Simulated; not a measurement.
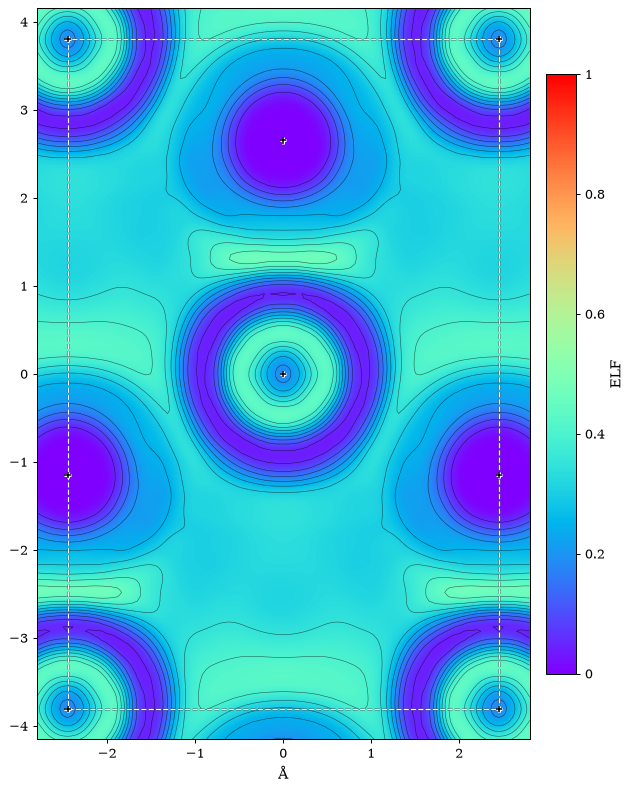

The electron localisation function on a plane through atoms (crosses mark nuclei in the plane).

All numbers below come from an electronic-structure code, DFT PBEsol, scalar-relativistic, plane waves, PAW.

Candidates:
A. MgZn2, a = 4.90 Å, b = 7.61 Å, c = 5.35 Å, α = 90.00°, β = 90.00°, γ = 90.00°. Space group Cmcm; a structure from a database of computed crystals, not necessarily the ambient phase.
B. CdTe, a = 4.58 Å, b = 4.58 Å, c = 7.52 Å, α = 90.00°, β = 90.00°, γ = 120.00°. Space group P6₃mc; a structure from a database of computed crystals, not necessarily the ambient phase.

Q: Which candidate gave the map?

A: Candidate A: MgZn2 on the (001) plane of the conventional cell, which holds Mg and Zn. Mg–Zn (2.65 Å): the ELF is about 0.45 at the midpoint. Mg–Zn (2.71 Å): the ELF is about 0.35 at the midpoint.

Time and hardware: of two timed runs behind this (PBEsol cell relaxation; inputs of 4 to 6 atoms), the shorter took 16 s of wall time and the longer 1.8 min, on 2 to 4 threads of AMD EPYC 9R45 (Zen 5) or Arm Neoverse V2. The hosts were shared with other jobs. The program was a development build.
